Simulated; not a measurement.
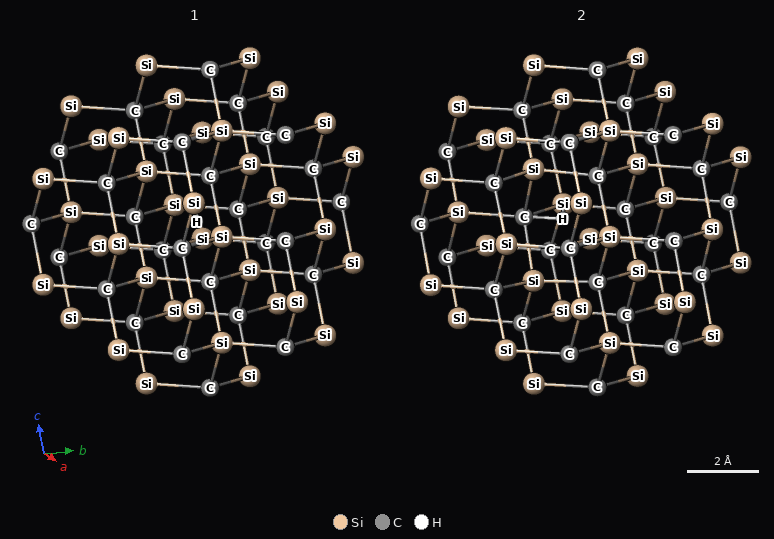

Two geometries of a defect cell of composition Si$_{16}$HC$_{16}$ (cell charge +1), drawn at one scale. One is the start of a relaxation, the other its converged end. Style: ball-and-stick. Shown: the atoms within 5.0 Å of the atom that moves most (axes of the conventional cell (2 times the calculation's cell) (origin shifted)), slightly off an axis. Lengths and directions refer to the drawn axes.

Level of theory: DFT PBE, scalar-relativistic, plane waves, PAW. Set-up: plane-wave cutoff 420 eV; k-point mesh 2 × 2 × 2; occupations gaussian; smearing width 0.02 eV; mesh shifted by (0.5, 0.5, 0.5); no spin polarisation; atoms relaxed in a fixed cell; force threshold 0.02 eV/Å; at most 60 steps.

Which one is relaxed?

Answer. Structure 2 is the relaxed one. Case: H interstitial, charge +1, atoms relaxed. The energy falls by 1.370 eV per cell of the calculation in 8 geometry steps. Largest force component: 1.4 eV/Å at the start, 0.005 eV/Å at the end. The largest move is that of the H atom, 0.64 Å roughly along [−1 −1 0]. Largest moves by element: H 0.64 Å, Si 0.13 Å, C 0.08 Å. The lattice vectors keep their values. Among the contacts that change: C–H 1.825 → 1.122 Å, H–Si 2.093 → 1.860 Å, C–Si 1.896 → 2.026 Å, C–Si 1.896 → 1.975 Å. New near contacts form: C–H (1.83 → 1.12 Å). Bond angles that change, for instance: C–Si–C 109.5° → 102.3°, C–Si–C 109.5° → 104.3°, C–Si–C 109.5° → 114.6°.

Limits of the set-up: the periodic images lie only 7.6 Å apart, so the values are limited by the cell's size; the cell is charged, on a uniform background, and energies carry no finite-size correction.

A run of the PBE relaxation behind this (33 atoms in its input) took 55 s on 4 threads of Arm Neoverse V1, with a peak memory of 0.92 GiB. Command: `dft run input.yaml --threads 4 --pin off --max-ram 8192MiB --backend cpu --events-out ev --progress --plain --runs-dir out`. The host was shared, so the time is rough. The program was a development build.
